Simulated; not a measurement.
# Two runs on CrGa15O24

System: CrGa15O24 (defect cell, 40 atoms in the cell, total charge +1).
Method of run A: DFT PBE, scalar-relativistic, plane waves, PAW, spin-polarised.

The structure derives from a Materials Project entry. Text and figures count atoms from 1; the logs count them from 0 in places.

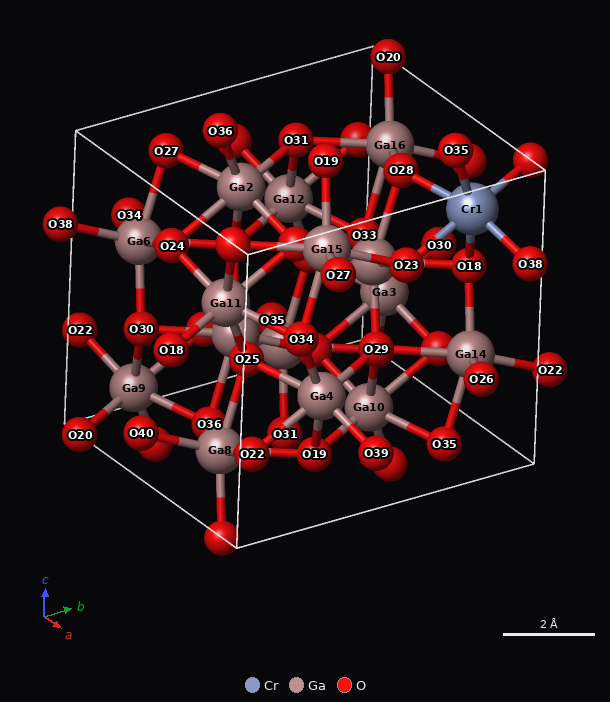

Figure 1. The structure as given in the input (ball-and-stick view of the cell of the calculation, seen at an oblique angle; bonded neighbours outside the cell are drawn too; atoms are numbered from 1 in the order of the input). An atom can appear more than once, as a periodic image. Near neighbours in the periodic cell (some may lie outside the picture): Cr has 6 O at 1.99 to 2.03 Å; Ga has 6 O at 1.94 to 2.13 Å; O has 4 Ga at 1.94 to 2.12 Å; O has 1 Cr at 1.99 to 2.03 Å and 3 Ga at 1.95 to 2.13 Å.

## The input, run A
```yaml
crystal:
  lattice:
    - [-5.0576143778, -2.9200150225, 4.5408731719]
    - [5.0576143778, -2.9200150225, 4.5408731719]
    - [0.0, 5.8400300449, 4.5408731719]
  atoms:
    - { symbol: Cr, position: [0.8483817158, 0.8483817158, 0.8483817158], spin: 3.0 }
    - { symbol: Ga, position: [0.3553792591, 0.3556559576, 0.8562117628] }
    - { symbol: Ga, position: [0.3556559576, 0.8562117628, 0.3553792591] }
    - { symbol: Ga, position: [0.8562117628, 0.3553792591, 0.3556559576] }
    - { symbol: Ga, position: [0.64206692, 0.64206692, 0.64206692] }
    - { symbol: Ga, position: [0.1435827401, 0.1431922017, 0.6448050467] }
    - { symbol: Ga, position: [0.1431922017, 0.6448050467, 0.1435827401] }
    - { symbol: Ga, position: [0.6448050467, 0.1435827401, 0.1431922017] }
    - { symbol: Ga, position: [0.1439677478, 0.1439677478, 0.1439677478] }
    - { symbol: Ga, position: [0.645030816, 0.6446815216, 0.1449668634] }
    - { symbol: Ga, position: [0.6446815216, 0.1449668634, 0.645030816] }
    - { symbol: Ga, position: [0.1449668634, 0.645030816, 0.6446815216] }
    - { symbol: Ga, position: [0.3558351846, 0.3558351846, 0.3558351846] }
    - { symbol: Ga, position: [0.8569637013, 0.8557017099, 0.3542017937] }
    - { symbol: Ga, position: [0.8557017099, 0.3542017937, 0.8569637013] }
    - { symbol: Ga, position: [0.3542017937, 0.8569637013, 0.8557017099] }
    - { symbol: O, position: [0.2502177432, 0.4021574184, 0.5986909977] }
    - { symbol: O, position: [0.7510774724, 0.9015719044, 0.5987149297] }
    - { symbol: O, position: [0.7502430411, 0.4020324527, 0.0988325859] }
    - { symbol: O, position: [0.2506153718, 0.9018084621, 0.0990475574] }
    - { symbol: O, position: [0.4021574184, 0.5986909977, 0.2502177432] }
    - { symbol: O, position: [0.9018084621, 0.0990475574, 0.2506153718] }
    - { symbol: O, position: [0.9015719044, 0.5987149297, 0.7510774724] }
    - { symbol: O, position: [0.4020324527, 0.0988325859, 0.7502430411] }
    - { symbol: O, position: [0.5986909977, 0.2502177432, 0.4021574184] }
    - { symbol: O, position: [0.0988325859, 0.7502430411, 0.4020324527] }
    - { symbol: O, position: [0.0990475574, 0.2506153718, 0.9018084621] }
    - { symbol: O, position: [0.5987149297, 0.7510774724, 0.9015719044] }
    - { symbol: O, position: [0.7509558877, 0.5984085446, 0.4022163961] }
    - { symbol: O, position: [0.2499382224, 0.0986443291, 0.401883088] }
    - { symbol: O, position: [0.2511170717, 0.5988611009, 0.9015686896] }
    - { symbol: O, position: [0.7513883937, 0.0978338623, 0.9015495352] }
    - { symbol: O, position: [0.4022163961, 0.7509558877, 0.5984085446] }
    - { symbol: O, position: [0.9015686896, 0.2511170717, 0.5988611009] }
    - { symbol: O, position: [0.9015495352, 0.7513883937, 0.0978338623] }
    - { symbol: O, position: [0.401883088, 0.2499382224, 0.0986443291] }
    - { symbol: O, position: [0.5984085446, 0.4022163961, 0.7509558877] }
    - { symbol: O, position: [0.0978338623, 0.9015495352, 0.7513883937] }
    - { symbol: O, position: [0.0986443291, 0.401883088, 0.2499382224] }
    - { symbol: O, position: [0.5988611009, 0.9015686896, 0.2511170717] }
  host:
    lattice:
      - [2.5288071889, 1.4600075112, 4.5408731719]
      - [-2.5288071889, 1.4600075112, 4.5408731719]
      - [0.0, -2.9200150225, 4.5408731719]
    atoms:
      - { symbol: Ga, position: [0.8558438243, 0.8558438243, 0.8558438243] }
      - { symbol: Ga, position: [0.6441561757, 0.6441561757, 0.6441561757] }
      - { symbol: Ga, position: [0.1441561757, 0.1441561757, 0.1441561757] }
      - { symbol: Ga, position: [0.3558438243, 0.3558438243, 0.3558438243] }
      - { symbol: O, position: [0.75, 0.4468728988, 0.0531271012] }
      - { symbol: O, position: [0.4468728988, 0.0531271012, 0.75] }
      - { symbol: O, position: [0.0531271012, 0.75, 0.4468728988] }
      - { symbol: O, position: [0.25, 0.5531271012, 0.9468728988] }
      - { symbol: O, position: [0.9468728988, 0.25, 0.5531271012] }
      - { symbol: O, position: [0.5531271012, 0.9468728988, 0.25] }
total_charge: 1
basis:
  ecutwfc: 420
  xc_grid: 2
kpoints:
  mp_grid: { grid: [2, 2, 2], shift: [0.5, 0.5, 0.5] }
hamiltonian:
  xc: pbe
scf:
  occupations: { method: gaussian, width: 0.01 }
output:
  forces: true
  stress: false
  eigenvalues: true
  populations: true
  charged_corrections:
    defect_position: [0.85584382, 0.85584382, 0.85584382]
    epsilon: [[14.0125, 0.0, 0.0], [0.0, 14.0125, 0.0], [0.0, 0.0, 21.0933]]
magnetization:
  spin_polarized: true
relax:
  adjacent_minimum: "off"
  f_tol: 0.025
  max_steps: 45
```

Command:
```bash
dft run input.yaml --threads 4 --pin off --max-ram 10240MiB --backend cpu --events-out ev --progress --plain --runs-dir out
```

Hardware: 4 threads of AMD EPYC (Zen 5), 32 GiB of memory available, shared host.

## Output, shortened to warnings, some set-up lines, iterations and results (run A)
```
Basis set: ecut = 420 eV, 7815 PW (Γ), exchange–correlation on 100×100×100 points (8 copies of the dense FFT grid, shifted against one another)
Symmetry: 3 space group operations
k-points: 2 of 8 (time reversal used)
Initial density: superposition of atomic densities (chi_scale 0.1, normalization cell, long waves kept (reshape's long-wave potential 0.08 eV rms))
[...]
SCF iter   1: F=—  HF=-73772.951516 eV  |F-HF|=—  |Δ(HF+E_count)|=         —  Δρ=5.86e-2 (↑5.84e-2 ↓5.86e-2)  dr2=2.46e1  dr2_m=1.88e-1  M=2.000 μB ∫|m|=2.886 μB  β_m=0.30  …
SCF iter   2: F=—  HF=-73767.648303 eV  |F-HF|=—  |Δ(HF+E_count)|=    5.30e0  Δρ=3.87e-2 (↑3.87e-2 ↓3.83e-2)  dr2=1.05e1  dr2_m=1.15e-1  M=2.000 μB ∫|m|=2.872 μB  β_m=0.56  …
SCF iter   3: F=—  HF=-73763.896381 eV  |F-HF|=—  |Δ(HF+E_count)|=    3.75e0  Δρ=9.07e-3 (↑9.07e-3 ↓8.16e-3)  dr2=7.57e-1  dr2_m=1.74e-2  M=2.000 μB ∫|m|=2.703 μB  β_m=0.59  …
SCF iter   4: F=—  HF=-73763.810411 eV  |F-HF|=—  |Δ(HF+E_count)|=   8.60e-2  Δρ=2.45e-3 (↑2.33e-3 ↓2.45e-3)  dr2=6.57e-2  dr2_m=2.78e-3  M=2.000 μB ∫|m|=2.644 μB  β_m=0.73  …
SCF iter   5: F=—  HF=-73763.866646 eV  |F-HF|=—  |Δ(HF+E_count)|=         —  Δρ=2.18e-3 (↑2.18e-3 ↓1.39e-3)  dr2=2.17e-2  dr2_m=6.55e-3  M=2.000 μB ∫|m|=2.535 μB  β_m=0.73  …
[... 51 lines ...]
SCF iter   6: F=—  HF=-73764.266108 eV  |F-HF|=—  |Δ(HF+E_count)|=   6.30e-9  Δρ=3.04e-6 (↑3.04e-6 ↓2.59e-6)  dr2=9.39e-8  dr2_m=1.69e-9  M=2.000 μB ∫|m|=2.281 μB  β_m=0.76  …
SCF iter   7: F=—  HF=-73764.266108 eV  |F-HF|=—  |Δ(HF+E_count)|=   1.95e-8  Δρ=8.63e-7 (↑8.63e-7 ↓6.14e-7)  dr2=6.73e-9  dr2_m=1.29e-10  M=2.000 μB ∫|m|=2.281 μB  β_m=0.78  …
SCF iter   8: F=-73764.266108 eV  HF=-73764.266108 eV  |F-HF|=4.60e-8  |Δ(HF+E_count)|=   1.39e-8  Δρ=1.65e-6 (↑1.65e-6 ↓1.32e-6)  dr2=5.04e-8  dr2_m=1.81e-10  M=2.000 μB …
SCF 6 converged in 8 iterations: F = -73764.266108 eV  dr2 = 5.04e-8
relax step   6: F+E_penalty+E_count = -73764.26610760 eV  Δ(F+E_penalty+E_count) = -8.108e-4 eV  max|allowed force component| = 2.416e-2 eV/Å  Δτ_max = 0.0039 Å  (8 SCF …
SCF converged after 8 iterations
Magnetization: 2.0000 μB (177.0000 up, 175.0000 down)
Absolute magnetization: 2.2884 μB (∫|ρ↑−ρ↓|, with the PAW one-centre terms)
Spin contamination: 0.0406 ħ² per cell (⟨S²⟩ above its minimum at these occupations)
Per-site moments (μB) at R_I (Å): [(1.6216009538027323, 0.7737577348957564), (0.00011249319542415453, 0.8016787308595197), (0.00011249319542396065, 0.8016787308595201), (0.00011249319542407526, 0.8016787308595199), (0.0004309680482849666, 0.8024551286451324), (0.0023510985763983572, …
Free energy (F): -73764.266108 eV
Harris-Foulkes:  -73764.266108 eV  (|F-HF|=4.60e-8)
Internal energy: -73764.266108 eV  (E = F + TS)
E sigma→0 (E₀):  -73764.266108 eV
Fermi energy:    9.815693 eV
--- Per-component energies (eV) ---
  E_band       = -400.603182
  E_kinetic    = 6269.681652
  E_local      = -34452.669228  (includes V_loc(G=0)·N_el)
  E_nonlocal   = 7730.041010
  E_hartree    = 15419.244208
  E_xc         = -2904.414172
  E_vxc        = -3260.662968  (∫ρ·V_xc dr)
  E_paw        = -34974.919063  (= ΣΔE_a)
  E_vpaw       = -7525.546493  (= ΣTr[D̂ρ^β])
[...]
```

For run B the input was changed thus:
```diff
-    - { symbol: Cr, position: [0.8483817158, 0.8483817158, 0.8483817158], spin: 3.0 }
+    - { symbol: Cr, position: [0.8483817158, 0.8483817158, 0.8483817158], spin: 1.0 }
-total_charge: 1
```

Predict how the results change.

The total energies belong to different systems, so their difference says nothing on which is more stable or more accurate. The gap on the mesh goes from 0.31 to 2.25 eV. The net moment of the cell goes from 2.00 to 3.00 μB. A charged cell is computed with a uniform neutralising background, so its energy and pressure depend on the cell and aren't those of a real crystal. The SCF takes 17 iterations over all geometry steps against 49. On the same kind of shared host run B took about 0.32 times as long.

## Output, shortened to warnings, some set-up lines, iterations and results (run B)
```
Basis set: ecut = 420 eV, 7815 PW (Γ), exchange–correlation on 100×100×100 points (8 copies of the dense FFT grid, shifted against one another)
Symmetry: 3 space group operations
k-points: 2 of 8 (time reversal used)
Initial density: superposition of atomic densities (chi_scale 0.1, normalization cell, long waves kept (reshape's long-wave potential 0.08 eV rms))
[...]
SCF iter   1: F=—  HF=-73759.649033 eV  |F-HF|=—  |Δ(HF+E_count)|=         —  Δρ=6.39e-2 (↑6.39e-2 ↓5.91e-2)  dr2=2.12e1  dr2_m=3.40e0  M=3.000 μB ∫|m|=3.007 μB  β_m=0.30  …
SCF iter   2: F=—  HF=-73756.063409 eV  |F-HF|=—  |Δ(HF+E_count)|=    3.59e0  Δρ=4.21e-2 (↑4.21e-2 ↓3.96e-2)  dr2=9.14e0  dr2_m=1.53e0  M=3.000 μB ∫|m|=3.011 μB  β_m=0.57  …
SCF iter   3: F=—  HF=-73754.003064 eV  |F-HF|=—  |Δ(HF+E_count)|=    2.06e0  Δρ=1.03e-2 (↑9.47e-3 ↓1.03e-2)  dr2=5.34e-1  dr2_m=1.69e-1  M=3.000 μB ∫|m|=3.076 μB  β_m=0.59  …
SCF iter   4: F=—  HF=-73754.137521 eV  |F-HF|=—  |Δ(HF+E_count)|=   1.34e-1  Δρ=4.20e-3 (↑3.00e-3 ↓4.20e-3)  dr2=8.13e-2  dr2_m=3.03e-2  M=3.000 μB ∫|m|=3.148 μB  β_m=0.80  …
SCF iter   5: F=—  HF=-73754.248713 eV  |F-HF|=—  |Δ(HF+E_count)|=         —  Δρ=1.86e-3 (↑1.86e-3 ↓1.86e-3)  dr2=2.87e-2  dr2_m=6.29e-3  M=3.000 μB ∫|m|=3.217 μB  β_m=0.80  …
[... 11 lines ...]
SCF iter   3: F=—  HF=-73754.245430 eV  |F-HF|=—  |Δ(HF+E_count)|=   1.77e-7  Δρ=2.37e-6 (↑1.78e-6 ↓2.37e-6)  dr2=1.10e-7  dr2_m=1.49e-9  M=3.000 μB ∫|m|=3.242 μB  β_m=0.82  …
SCF iter   4: F=—  HF=-73754.245430 eV  |F-HF|=—  |Δ(HF+E_count)|=   6.19e-8  Δρ=1.21e-6 (↑1.21e-6 ↓9.63e-7)  dr2=1.41e-8  dr2_m=3.53e-10  M=3.000 μB ∫|m|=3.242 μB  β_m=0.86  …
SCF iter   5: F=-73754.245430 eV  HF=-73754.245430 eV  |F-HF|=2.05e-8  |Δ(HF+E_count)|=   1.70e-8  Δρ=1.24e-6 (↑1.24e-6 ↓9.65e-7)  dr2=2.14e-8  dr2_m=1.11e-10  M=3.000 μB …
SCF 2 converged in 5 iterations: F = -73754.245430 eV  dr2 = 2.14e-8
relax step   2: F+E_penalty+E_count = -73754.24542988 eV  Δ(F+E_penalty+E_count) = -3.088e-6 eV  max|allowed force component| = 2.366e-2 eV/Å  Δτ_max = 0.0000 Å  (5 SCF …
SCF converged after 5 iterations
Magnetization: 3.0000 μB (178.0000 up, 175.0000 down)
Absolute magnetization: 3.2486 μB (∫|ρ↑−ρ↓|, with the PAW one-centre terms)
Spin contamination: 0.0201 ħ² per cell (⟨S²⟩ above its minimum at these occupations)
Per-site moments (μB) at R_I (Å): [(2.3839795621833106, 0.8208793111547413), (0.00012115798847785368, 0.8050098343481065), (0.0001211579884773959, 0.8050098343481059), (0.00012115798847743126, 0.8050098343481069), (0.001097233799076141, 0.7994341210217206), (0.0019319841323337335, …
Free energy (F): -73754.245430 eV
Harris-Foulkes:  -73754.245430 eV  (|F-HF|=2.05e-8)
Internal energy: -73754.245430 eV  (E = F + TS)
E sigma→0 (E₀):  -73754.245430 eV
Fermi energy:    11.389940 eV
--- Per-component energies (eV) ---
  E_band       = -375.994088
  E_kinetic    = 6290.937857
  E_local      = -34504.990915  (includes V_loc(G=0)·N_el)
  E_nonlocal   = 7737.451453
  E_hartree    = 15453.897741
  E_xc         = -2915.899371
  E_vxc        = -3275.636759  (∫ρ·V_xc dr)
  E_paw        = -34979.803846  (= ΣΔE_a)
  E_vpaw       = -7531.599304  (= ΣTr[D̂ρ^β])
[...]
```

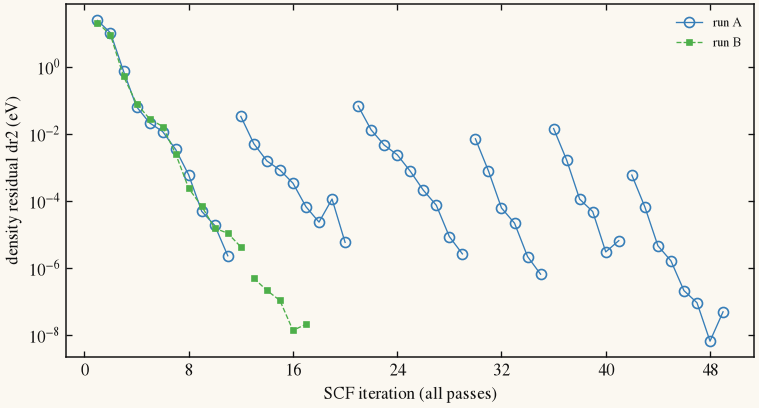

Figure 2. Convergence of the two runs: density residual dr2 against the SCF iteration. A break in a curve parts two SCF passes. Run A takes 49 iterations in all, and run B takes 17.

## The two runs side by side

```tsv
quantity	run A	run B
outcome	converged	converged
free energy per atom (eV)	−1844.1067	−1843.8561
gap on the mesh (eV)	0.31	2.25
net moment of the cell (μB)	2.00	3.00
absolute moment of the cell (μB)	2.29	3.25
largest force (eV/Å)	0.025	0.028
SCF iterations	49	17
irreducible k-points	2	2
wall time (shared host)	41 s	13 s
```

For both runs: Semilocal DFT without U tends to delocalise the d electrons of such compounds and to underestimate the gap. For run A: The cell is charged and computed with a neutralising background, so its energy and pressure depend on the cell and aren't those of a real crystal.
